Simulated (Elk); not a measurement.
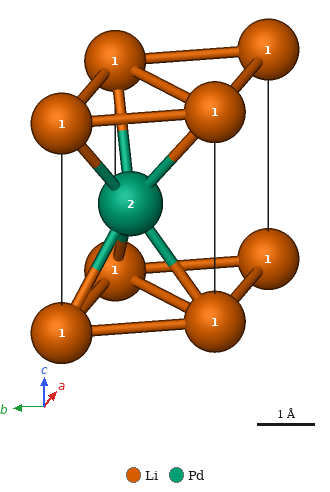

The structure as given in the input (ball-and-stick view of the cell of the calculation, seen at an oblique angle; atoms are numbered from 1 in the order of the input).

## LiPd: single-point calculation

- system: LiPd (P-6m2, 2 atoms in the cell)
- method: DFT, PBEsol, all-electron APW+lo, Dirac cores, scalar-relativistic bands; ground state, no spin polarisation (Elk 11.2.3 (patched build))

The structure derives from an entry of the Crystallography Open Database.

## Input (elk.in)
```
tasks
  0

xctype
  22

rgkmax
  7.5

gmaxvr
  14.0

lmaxapw
  9

lmaxo
  7

lmaxi
  2

nrmtscf
  1.5

lradstp
  4

nempty
  5

epspot
  1e-06

epsengy
  0.0001

maxscl
  150

swidth
  0.001

sppath
  './'

avec
  5.22943910468 0.00000000000 0.00000000000
  -2.61471955234 4.52882711221 0.00000000000
  0.00000000000 0.00000000000 7.80570273038

atoms
  2
  'Li.in'
  1
  0.000000000000 0.000000000000 0.000000000000   0.000 0.000 0.000
  'Pd.in'
  1
  0.333333333333 0.666666666667 0.500000000000   0.000 0.000 0.000

ngridk
  12 12 8
```

Launched with:
```bash
OMP_NUM_THREADS=1 elk
```

## Standard output
```
┌─────────────────────────────────┐
│ Elk code version 11.2.3 started │
└─────────────────────────────────┘

Info(readinput): the functional depends on the density's gradient
 twice the muffin-tin radial points are taken where nrmtscf is not given

┌──────────────────┐
│ Current task : 0 │
└──────────────────┘

┌──────────────────┐
│ Elk code stopped │
└──────────────────┘
```

## INFO.OUT (set-up, first and last loops)
```
┌─────────────────────────┐
│ Elk code version 11.2.3 │
└─────────────────────────┘

All units are atomic (Hartree, Bohr, etc.)

┌─────────────────────────────────────────────────┐
│ Ground-state run starting from atomic densities │
└─────────────────────────────────────────────────┘

Lattice vectors :
   5.229439105       0.000000000       0.000000000
  -2.614719552       4.528827112       0.000000000
   0.000000000       0.000000000       7.805702730

Reciprocal lattice vectors :
   1.201502720      0.6936879187      -0.000000000
   0.000000000       1.387375837       0.000000000
   0.000000000      -0.000000000      0.8049480648

Unit cell volume      :    184.8642187
Brillouin zone volume :    1.341796780

Muffin-tin inner radius fraction :   0.1000000000E-01

Nuclei treated as point charges

Species : 1 (Li)
 parameters loaded from : Li.in
 name : lithium
 nuclear charge    :   -3.000000000
 electronic charge :    3.000000000
 atomic mass :    12652.66898
 muffin-tin radius :    1.670000000
 number of radial points in muffin-tin :    449
 inner part over the whole radius :   0.9190089633E-02
 number on inner part of muffin-tin    :    305
 approximate nuclear radius :   0.4000070961E-04
 number of mesh points to nuclear radius :    122
 atomic positions (lattice), magnetic fields (Cartesian) :
  1 :   0.00000000  0.00000000  0.00000000    0.00000000  0.00000000  0.00000000

Species : 2 (Pd)
 parameters loaded from : Pd.in
 name : palladium
 nuclear charge    :   -46.00000000
 electronic charge :    46.00000000
 atomic mass :    193991.7927
 muffin-tin radius :    2.410000000
 number of radial points in muffin-tin :    749
 inner part over the whole radius :   0.9794269591E-02
 number on inner part of muffin-tin    :    537
 approximate nuclear radius :   0.8586907259E-04
 number of mesh points to nuclear radius :    280
 atomic positions (lattice), magnetic fields (Cartesian) :
  1 :   0.33333333  0.66666667  0.50000000    0.00000000  0.00000000  0.00000000

Total number of atoms per unit cell :    2
Total muffin-tin volume :    78.14181425
 ratio of muffin-tin to unit cell volume :   0.4226984258

Spin treatment :
 spin-unpolarised

Number of Bravais lattice symmetries :   24
Number of crystal symmetries         :   12
Crystal has no inversion symmetry
Complex Hermitian eigensolver will be used

k-point grid :     12    12     8
k-point offset :    0.000000000       0.000000000       0.000000000
k-point set is reduced with full crystal symmetry group
Total number of k-points :      155

Muffin-tin radius times maximum |G+k| :    7.500000000
 using average radius
Maximum |G+k| for APW functions       :    3.676470588
Maximum (1/2)|G+k|²                   :    6.758217993
Maximum |G| for potential and density :    14.00000000
Constant for pseudocharge density :    8
 order of it for each species :   15  15
 order of it for pair densities of each species (exact exchange by exxq0 0: 16) :    6  15
Radial integration step length :    4

G-vector grid sizes :     24    24    35
Number of G-vectors :     8573

Maximum angular momentum used for
 APW functions            :    9
 outer part of muffin-tin :    7
 inner part of muffin-tin :    2

Total nuclear charge    :   -49.00000000
Total core charge       :    28.00000000
Total valence charge    :    21.00000000
Total excess charge     :    0.000000000
Total electronic charge :    49.00000000

Effective Wigner radius, rₛ :   0.9657307427

Number of empty states         :     10
Total number of valence states :     21
Total number of core states    :     28

Third-order local-orbitals added for an l without core states : T
Total number of local-orbitals :     27

Exchange-correlation functional :     22     0     0
 PBEsol, Phys. Rev. Lett. 100, 136406 (2008)
 gradient requirement :    1
 generalised gradient approximation (GGA)

Smearing type :    3
 Fermi-Dirac
Smearing width :   0.1000000000E-02
Effective electronic temperature (K) :    315.7750248

Mixing type :    3
 Broyden mixing, J. Phys. A: Math. Gen. 17, L317 (1984)

Kohn-Sham potential initialised from atomic data

┌──────────────────────────────┐
│ Self-consistent loop started │
└──────────────────────────────┘

┌─────────────────┐
│ Loop number : 1 │
└─────────────────┘

Energies :
 Fermi                       :     0.17312310332451
 sum of occupied eigenvalues :     -3019.9284725376
 electron kinetic            :      5260.8879112790
 core electron kinetic       :      5094.6101655578
 Coulomb                     :     -10170.289790524
 Coulomb potential           :     -8127.2202031977
 nuclear-nuclear             :     -513.81160202336
 electron-nuclear            :     -11197.415988576
 Hartree                     :      1540.9378000754
 Madelung                    :     -6106.6796889248
 xc potential                :     -153.59618061883
 exchange                    :     -139.57288531438
 correlation                 :     -2.8606598641774
 electron entropic           :    -0.18153814673708E-03
 total energy                :     -5051.8356059614

Charges :
 core                        :    28.00000000
 valence                     :    21.00000000
 interstitial                :    3.190587207
 muffin-tins (core leakage)
  species : 1 (Li)
   atom 1                    :    2.271829919     (   0.000000000    )
  species : 2 (Pd)
   atom 1                    :    43.53758287     ( -0.2301325736E-05)
 total in muffin-tins        :    45.80941279
 total calculated charge     :    48.99939053
 total charge                :    49.00000000
 error                       :   0.6094723051E-03

[... loops left out ...]

┌──────────────────┐
│ Loop number : 21 │
└──────────────────┘

Energies :
 Fermi                       :     0.21814911368972
 sum of occupied eigenvalues :     -3020.7388276872
 electron kinetic            :      5274.8349841692
 core electron kinetic       :      5094.5564224495
 Coulomb                     :     -10183.382124060
 Coulomb potential           :     -8106.9332228689
 nuclear-nuclear             :     -513.81160202336
 electron-nuclear            :     -11244.373359821
 Hartree                     :      1574.8028377853
 Madelung                    :     -6129.9155126251
 xc potential                :     -188.64058898750
 exchange                    :     -140.68602093762
 correlation                 :     -2.8715147112667
 electron entropic           :    -0.53521601023028E-04
 total energy                :     -5052.1047290609

Charges :
 core                        :    28.00000000
 valence                     :    21.00000000
 interstitial                :    2.242326056
 muffin-tins (core leakage)
  species : 1 (Li)
   atom 1                    :    2.129766618     (   0.000000000    )
  species : 2 (Pd)
   atom 1                    :    44.62790733     ( -0.2303221155E-05)
 total in muffin-tins        :    46.75767394
 total calculated charge     :    48.99926971
 total charge                :    49.00000000
 error                       :   0.7302946466E-03

┌──────────────────────────────┐
│ Self-consistent loop stopped │
└──────────────────────────────┘

Wrote STATE.OUT
```

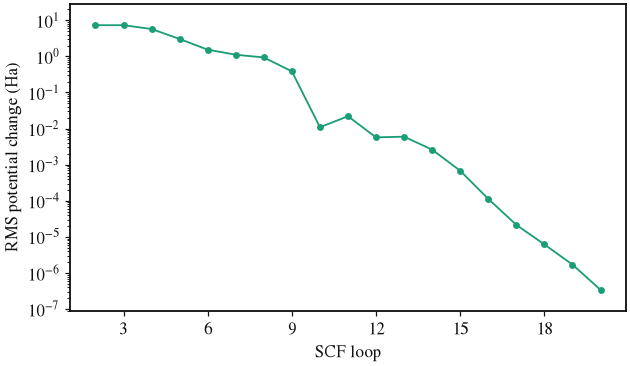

Convergence of the self-consistent field: RMS potential change against the SCF loop. The residual comes down, with one marked jump up, by a factor of about 2, at step 11.

## Key numbers

- outcome: converged
- space group (tolerance 0.01 Å): P-6m2 (187)
- total energy: −5052.104729 hartree
- Fermi energy: 0.218149 hartree
- hardware: 1 thread of Arm Neoverse V2, 128 GiB of memory available, shared host
- wall time: 66 s
- peak memory: 0.06 GiB
